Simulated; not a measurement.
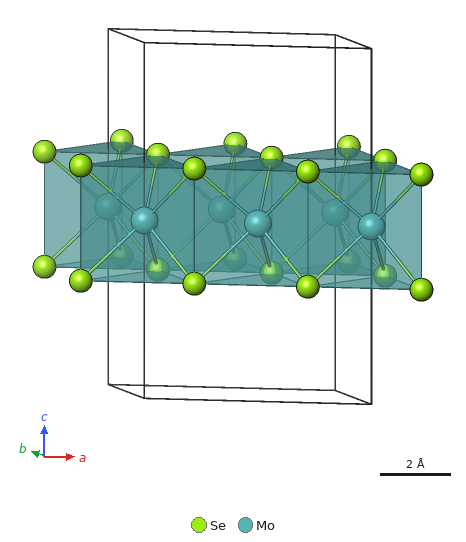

The starting structure (polyhedral view of the 2 × 1 repeat of the cell, with the vacuum cut short, seen slightly off an axis; polyhedra are completed across the faces of the cell). An atom can appear more than once, as a periodic image.

## MoSe$_{2}$: geometry relaxation (part 1 of 2)

The run: geometry relaxation of MoSe$_{2}$ (slab, 3 atoms in the cell). Method and program: DFT PBE+D3(BJ), scalar-relativistic, plane waves, PAW, no spin polarisation.

The structure derives from an entry of the Crystallography Open Database. It belongs to a series of runs on one base structure; here: biaxial strain +0.020, atoms relaxed.

## Input file
```yaml
crystal:
  lattice:
    - [3.3478589776, 0.0, 0.0]
    - [-1.6739294888, 2.8993309229, 0.0]
    - [0.0, 0.0, 32.683186911]
  atoms:
    - { symbol: Se, position: [0.3333333333, 0.6666666667, 0.4487373152] }
    - { symbol: Mo, position: [0.0, 0.0, 0.4999881941] }
    - { symbol: Se, position: [0.3333333333, 0.6666666667, 0.5512411578] }
  periodic: [true, true, false]
basis:
  ecutwfc: 420
kpoints:
  mp_grid: { grid: [12, 12, 1] }
  band_path:
    path:
      - [0, 0, 0]
      - [0.5, 0, 0]
      - [0.3333333333333, 0.3333333333333, 0]
      - [0, 0, 0]
    npoints: 8
hamiltonian:
  xc: pbe
  dispersion: d3bj
scf:
  occupations: { method: gaussian, width: 0.02 }
output:
  forces: true
  stress: true
  eigenvalues: true
  write_density: true
  write_potential: true
  elf: true
  volumetric_format: npy
relax:
  adjacent_minimum: "off"
  f_tol: 0.01
  max_steps: 40
```

Machine: 2 threads of AMD EPYC (Zen 5), 16 GiB of memory available, shared host.

Run as:
```bash
dft run input.yaml --threads 2 --pin off --max-ram 5120MiB --backend cpu --events-out ev --progress --plain --runs-dir out
```

## Log
```
Warning: the atoms were moved onto the symmetric positions of the space group found under crystal.symmetry.tolerance 1.0e-5 (fractional; no operation is sought that the atoms, as they stand in a round, miss by more than twice it, and no atom is moved by as much as it), and the run uses the moved positions. Before a round's move an operation carried an atom to 4.54e-5 Å from where it should land, the largest such distance. Atom 1 (counting from 0) moved farthest, by 2.27e-5 Å; the longest move in fractions of the cell, of whichever atom, is 0.06 of the tolerance, in 1 round. To run the atoms as typed, lower crystal.symmetry.tolerance until the operations that they miss are no longer found, or set crystal.symmetry.detect: false (a key that needs symmetry detection or time reversal refuses this as the deck is read). The positions used, in the order of the run's atom list: position: [0.3333333333333333, 0.6666666666666666, 0.4487369677333333]; position: [0.0, -2.2615654205805955e-17, 0.49998888903333333]; position: [0.3333333333333333, 0.6666666666666666, 0.5512408103333334]; The lattice was moved too: crystal.lattice keeps the space group found at crystal.symmetry.tolerance 1.0e-5 only nearly: the operation that it misses by the most changes a squared length by the fraction 6.33e-12. The run uses the lattice that is a stretch of the typed one, with no rotation, onto the one that keeps every operation to a double's rounding (on a very oblique basis the stretch itself rounds by more); the deck's lattice vector that moved farthest moved by 6.12e-12 Å. To run the lattice as typed, set crystal.symmetry.detect: false, as for the atoms. crystal.lattice made exact, in Å and degrees: [[3.347858977606121, 0.0, 0.0], [-1.6739294888030605, 2.899330922894699, 0.0], [0.0, 0.0, 32.683186911]]. Pasted over the deck's crystal.lattice, beside positions in fractional coordinates, it runs the same cell (given as lengths and angles, that cell in the form's own orientation, a rigid turn of the misfit's size from the one run here, for which a checkpoint.post_process_only pass over this run's state can be refused: where this run relaxes nothing, give such a pass this deck's own crystal.lattice, as typed; behind a relaxation, as crystal.lattice, the state's own cell, identity.cell in its checkpoint.json), and a matrix so pasted ends this notice, except on a very skew basis of the lattice, where the rounding of the pasted numbers themselves can read as a misfit: the cell is then moved again, and that move is told again. The lattice as run is in this notice's lattice.as_run_ang field (Run.prep()["deck_notices"] in Python, the deck_notice line of an events file, deck_notices of dft run --dry-run=json, or deck_notices in record.json in the deck's checkpoint.write directory).
Warning: output.stress: scf.convergence.dr2_threshold = 1e-7 eV (the SCF's general default) is looser than the 3e-10 eV advised for a printed stress (1e-10 eV for each atom of the cell: 3). What an SCF threshold leaves in a stress goes as its square root, and in the free energy as the threshold itself, and one threshold admits the most on a small cell: of the crystals measured, under no hybrid functional and no lock of the moments, on runs that ended without the residual-converged pass, on stresses that held no estimate of that error, the worst erred by over 100 MPa in a component at 1e-7 eV an atom and by under 5 at 1e-10. Every solve of this run answers to scf.convergence.dr2_threshold, and the tensor of one is reported: a single SCF on the reported geometry and on this run's grids (its basis.xc_grid and basis.ecutrho_ratio typed), with scf.convergence.dr2_threshold at 3e-10 eV or tighter, prints it and tightens no other solve. Else set scf.convergence.dr2_threshold to 3e-10 eV or tighter. The threshold is an SCF's pass mark: one that does not reach it within its budget of iterations ends unconverged, or closes short of it on a stop that the run arms, and scf.convergence.dr2_threshold's page says what that costs each kind of run
Engine: dft, x86_64-unknown-linux-gnu
Pseudopotentials: kind: paw
Pseudopotential: Se, paw, valence charge 16, recommended cutoff 420 eV (normal), Se.paw
Pseudopotential: Mo, paw, valence charge 14, recommended cutoff 420 eV (normal), Mo.paw
Functional definition: PBE
  parameter kappa = 0.804
  parameter beta = 0.06672455060314922
  exchange = pbe_x(kappa = kappa, mu = beta*pi^2/3)
  correlation = pbe_c(beta = beta)
Crystal: 3 atoms, lattice volume = 317.241 Å³
Basis set: ecut = 420 eV, 6253 PW (Γ), exchange–correlation on 48×48×450 points (8 copies of the dense FFT grid, shifted against one another)
Bands: 28, of which v1, the nominal top of the filled ones, is band 23 counted from 1 (22 counted from 0)
Symmetry: 12 space group operations
Space group: P-6m2 (ITA 187), of the structure as read, at distance tolerance 6.8e-5 Å
k-points: 19 of 144 (time reversal used)
Non-local potential: Se, projectors of the file, l = 0: 2, l = 1: 2, l = 2: 3, l = 3: 1
Non-local potential: Mo, projectors of the file, l = 0: 3, l = 1: 2, l = 2: 2, l = 3: 1
PAW form: soft (Blöchl's): semilocal exchange-correlation on the pseudo side does not see the compensation charge
PAW one-centre angular grid: Se, 590 points (default); XC on 64 Gauss nodes
PAW one-centre angular grid: Mo, 590 points (default); XC on 64 Gauss nodes
Initial density: superposition of atomic densities (neutral atoms: chi_scale 0, normalization atom), corrected by the library's trained network
Initial wavefunctions: pseudopotential atomic-orbital guess
Functional: x = pbe(κ = 0.804, μ = 0.2195149727645171), c = pbe(β = 0.06672455060314922)
SCF iter   1: F=—  HF=-15897.216111 eV  |F-HF|=—  |Δ(HF+E_count)|=         —  Δρ=2.12e-3  dr2=5.66e-3  ethr=1.77e-3  ⟨swp⟩=15.3  Hψ=3572  notcnv=0
preconditioner: auto → Resta (q_TF=auto, 1.978 Å⁻¹)  ε∞=2.2  [insulator: Δε(μ)=1.392 eV  Ē_g=8.166 eV  σ=0.020 eV  W_gap=1.00  n_scr=20 (ndim 8)  ℏωp=8.8 eV  f_vac=0.781  D(μ)=0.00/eV (n_scr^D=0)  ε∞_Penn≈2.2  vacuum switching on, ρ_ref=4.8e-3 e/Å³]
SCF iter   2: F=—  HF=-15897.215632 eV  |F-HF|=—  |Δ(HF+E_count)|=   4.79e-4  Δρ=1.26e-3  dr2=3.83e-3  ethr=1.23e-5  ⟨swp⟩=3.9  Hψ=1571  notcnv=0  defer=19
SCF iter   3: F=—  HF=-15897.217373 eV  |F-HF|=—  |Δ(HF+E_count)|=   1.74e-3  Δρ=9.14e-4  dr2=4.26e-3  ethr=8.32e-6  ⟨swp⟩=2.9  Hψ=813  notcnv=0  defer=19
SCF iter   4: F=—  HF=-15897.217767 eV  |F-HF|=—  |Δ(HF+E_count)|=   3.95e-4  Δρ=1.16e-4  dr2=7.33e-5  ethr=8.32e-6  ⟨swp⟩=2.8  Hψ=807  notcnv=0  defer=19
SCF iter   5: F=—  HF=-15897.217630 eV  |F-HF|=—  |Δ(HF+E_count)|=   1.37e-4  Δρ=3.28e-5  dr2=4.78e-6  ethr=1.59e-7  ⟨swp⟩=3.5  Hψ=963  notcnv=0  defer=19
SCF iter   6: F=-15897.217632 eV  HF=-15897.217631 eV  |F-HF|=5.24e-7  |Δ(HF+E_count)|=   1.23e-6  Δρ=1.35e-5  dr2=5.23e-7  ethr=5.43e-9  ⟨swp⟩=26.2  Hψ=6173  notcnv=0
SCF 1 converged in 6 iterations: F = -15897.217632 eV  dr2 = 5.23e-7
  Residual-converged pass: ⟨swp⟩=1.1  Hψ=615  notcnv=0  max |occ|·‖R‖ = 7.0e-9 eV (tolerance 1.0e-8 eV)  dr2=5.23e-7  dr2_onsite=6.44e-8  max |Δocc| = 0.0e0
  greatest PAW one-centre occupation: 1.000 electrons in one spin orbital (limit 2), on the Se atom at site 0 (counted from 0), in its partial waves of l = 2
relax step   1: F+E_penalty+E_count = -15897.21763174 eV  Δ(F+E_penalty+E_count) = +0.000e0 eV  max|allowed force component| = 3.571e-1 eV/Å  Δτ_max = 0.0000 Å  (6 SCF iters, dr2 threshold 2.50e-6 eV, accepted)
Initial density: handed on by an earlier stage of this run
Initial wavefunctions: those handed on with the density
iter 1 solved again at ethr=3.10e-5 eV; its pass at ethr=3.10e-3 eV (dr2=1.42e-2 eV) is discarded
SCF iter   1: F=—  HF=-15897.212525 eV  |F-HF|=—  |Δ(HF+E_count)|=         —  Δρ=1.85e-3  dr2=1.58e-2  ethr=3.10e-5  ⟨swp⟩=3.3  Hψ=2154  notcnv=0  defer=19
preconditioner: auto → Resta (q_TF=auto, 1.978 Å⁻¹)  ε∞=2.1  [insulator: Δε(μ)=1.301 eV  Ē_g=8.333 eV  σ=0.020 eV  W_gap=1.00  n_scr=20 (ndim 8)  ℏωp=8.8 eV  f_vac=0.785  D(μ)=0.00/eV (n_scr^D=0)  ε∞_Penn≈2.1  vacuum switching on, ρ_ref=5.0e-3 e/Å³]
SCF iter   2: F=—  HF=-15897.212818 eV  |F-HF|=—  |Δ(HF+E_count)|=   2.93e-4  Δρ=1.63e-3  dr2=2.17e-2  ethr=3.10e-5  ⟨swp⟩=3.0  Hψ=922  notcnv=0  defer=19
SCF iter   3: F=—  HF=-15897.210223 eV  |F-HF|=—  |Δ(HF+E_count)|=   2.59e-3  Δρ=6.60e-4  dr2=1.44e-3  ethr=3.10e-5  ⟨swp⟩=3.0  Hψ=884  notcnv=0  defer=19
SCF iter   4: F=—  HF=-15897.209919 eV  |F-HF|=—  |Δ(HF+E_count)|=   3.05e-4  Δρ=1.62e-4  dr2=6.20e-5  ethr=3.12e-6  ⟨swp⟩=3.1  Hψ=862  notcnv=0  defer=19
SCF iter   5: F=—  HF=-15897.209916 eV  |F-HF|=—  |Δ(HF+E_count)|=   2.03e-6  Δρ=4.92e-5  dr2=1.41e-5  ethr=1.35e-7  ⟨swp⟩=4.2  Hψ=1015  notcnv=0  defer=19
iter 6 did not close the SCF: its close was put off until two iterations running show no level that it waits for move by more than its bar (scf_convergence_deferred on its scf_iter line)
SCF iter   6: F=-15897.209916 eV  HF=-15897.209916 eV  |F-HF|=1.00e-7  |Δ(HF+E_count)|=   5.97e-7  Δρ=8.64e-6  dr2=2.72e-7  ethr=1.73e-8  ⟨swp⟩=27.4  Hψ=6507  notcnv=0
SCF iter   7: F=-15897.209916 eV  HF=-15897.209916 eV  |F-HF|=1.33e-8  |Δ(HF+E_count)|=   1.59e-7  Δρ=2.87e-6  dr2=4.49e-8  ethr=5.92e-10  ⟨swp⟩=13.4  Hψ=4507  notcnv=0
SCF 2 converged in 7 iterations: F = -15897.209916 eV  dr2 = 4.49e-8
relax step   2: F+E_penalty+E_count = -15897.20991605 eV  Δ(F+E_penalty+E_count) = +7.716e-3 eV  max|allowed force component| = 5.227e-1 eV/Å  Δτ_max = 0.0535 Å  (7 SCF iters, dr2 threshold 7.97e-6 eV, rejected (line search))
SCF iter   1: F=—  HF=-15897.226965 eV  |F-HF|=—  |Δ(HF+E_count)|=         —  Δρ=1.07e-3  dr2=5.42e-3  ethr=1.10e-4  ⟨swp⟩=4.4  Hψ=1253  notcnv=0  defer=19
preconditioner: auto → Resta (q_TF=auto, 1.978 Å⁻¹)  ε∞=2.1  [insulator: Δε(μ)=1.370 eV  Ē_g=8.260 eV  σ=0.020 eV  W_gap=1.00  n_scr=20 (ndim 8)  ℏωp=8.8 eV  f_vac=0.782  D(μ)=0.00/eV (n_scr^D=0)  ε∞_Penn≈2.1  vacuum switching on, ρ_ref=4.9e-3 e/Å³]
SCF iter   2: F=—  HF=-15897.227007 eV  |F-HF|=—  |Δ(HF+E_count)|=   4.28e-5  Δρ=9.94e-4  dr2=8.53e-3  ethr=1.18e-5  ⟨swp⟩=3.2  Hψ=1106  notcnv=0  defer=19
SCF iter   3: F=—  HF=-15897.226004 eV  |F-HF|=—  |Δ(HF+E_count)|=   1.00e-3  Δρ=3.80e-4  dr2=4.53e-4  ethr=1.18e-5  ⟨swp⟩=2.9  Hψ=837  notcnv=0  defer=19
SCF iter   4: F=—  HF=-15897.225952 eV  |F-HF|=—  |Δ(HF+E_count)|=   5.29e-5  Δρ=8.84e-5  dr2=1.49e-5  ethr=9.84e-7  ⟨swp⟩=3.2  Hψ=888  notcnv=0  defer=19
SCF iter   5: F=—  HF=-15897.225806 eV  |F-HF|=—  |Δ(HF+E_count)|=   1.46e-4  Δρ=2.55e-5  dr2=3.56e-6  ethr=3.24e-8  ⟨swp⟩=3.9  Hψ=1044  notcnv=0  defer=19
SCF iter   6: F=-15897.225806 eV  HF=-15897.225806 eV  |F-HF|=8.37e-8  |Δ(HF+E_count)|=   5.31e-8  Δρ=5.21e-6  dr2=8.81e-8  ethr=2.17e-10  ⟨swp⟩=23.2  Hψ=5854  notcnv=0
SCF 3 converged in 6 iterations: F = -15897.225806 eV  dr2 = 8.81e-8
relax step   3: F+E_penalty+E_count = -15897.22580585 eV  Δ(F+E_penalty+E_count) = -8.174e-3 eV  max|allowed force component| = 9.176e-3 eV/Å  Δτ_max = 0.0232 Å  (6 SCF iters, accepted)
```

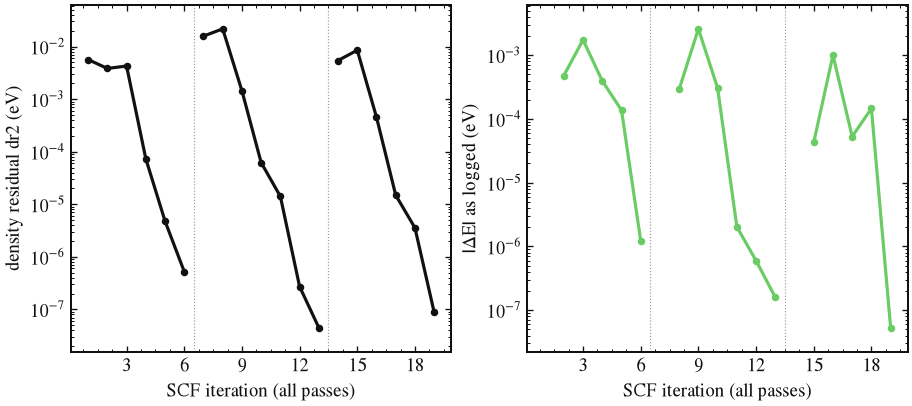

Convergence of the self-consistent field: density residual dr2 and size of the energy change against the SCF iteration. The dotted lines part the SCF passes of the relaxation: geometry steps, rejected trials and re-solves on a re-selected basis. The passes take 6, 7 and 6 iterations.

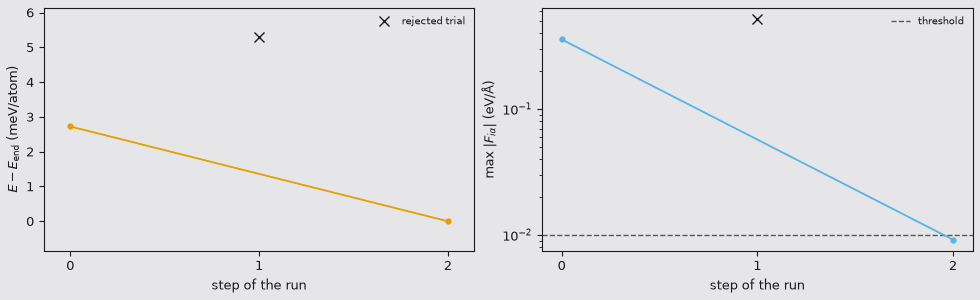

Progress of the relaxation, step by step (the first geometry is step 0 here and step 1 in the log).

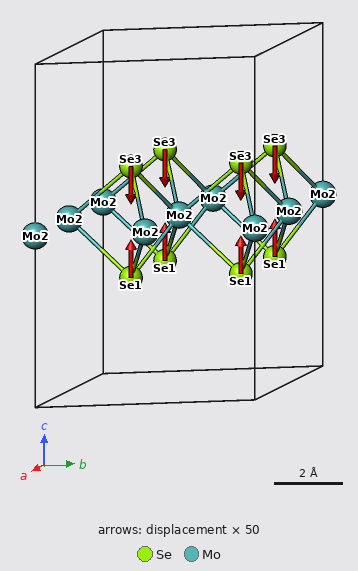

The starting structure with the displacements as red arrows, magnified 50 times (ball-and-stick view of the 2 × 2 repeat of the cell, with the vacuum cut short, seen slightly off an axis). The largest moves, 0.023 Å, are those of Se1 and Se3. Mo stays in place. The cell stays as it was. Distances before and after: Mo2–Se3 2.558 → 2.543 Å. The energy falls by 2.7 meV per atom in 2 geometry steps. The largest force component goes from 0.36 to 0.0092 eV/Å. The line search rejected the trial step at point 1 (counted from 0) and went back. (Atoms are counted from 1 in the order of the input.)

The PBE+D3(BJ) relaxation behind this (3 atoms in its input) took 11 s (wall time) on 2 threads of AMD EPYC 9R45 (Zen 5). The machine was shared, so the time is rough. The program was a development build.
